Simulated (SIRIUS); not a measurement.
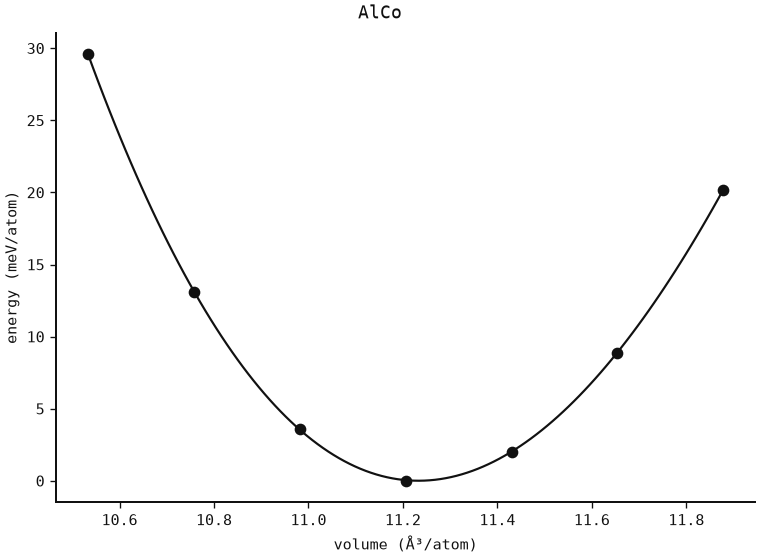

Caption: Energy against volume for AlCo, space group Pm-3m (No. 221).

A third-order Birch–Murnaghan fit gives V0 = 11.23 Å³/atom, B0 = 193 GPa and B′ = 4.5. The energy is 29.60 meV/atom at volume 10.53 Å³/atom and 20.17 meV/atom at 11.88 Å³/atom; the lowest computed point is at volume 11.21 Å³/atom (0.01 meV/atom), in a single well.

Computed with SIRIUS 7.12.0: all-electron LAPW DFT, collinear spins; energies at scaled volumes of the given cell, shape and fractions fixed, counted from the fit's minimum, third-order Birch-Murnaghan fit. Level: PBEsol, collinear spin.

| setting | value |
| --- | --- |
| k mesh | 9×9×9 |
| occupations | Fermi–Dirac |
| smearing width | 0.05 eV |
| potentials | all electron FP LAPW |
| program settings | basis apw+lo standard, gk cutoff 3.88 1/bohr, pw cutoff 20 1/bohr |

Cell as given: a = 2.819 Å, b = 2.819 Å, c = 2.819 Å, α = 90.00°, β = 90.00°, γ = 90.00°; 2 atoms.

A run of the PBEsol equation of state behind this (2 atoms in its input) took 17 min of wall time on one thread of Intel Xeon at 2.5 GHz (Skylake/Cascade Lake). The host was shared with other jobs.
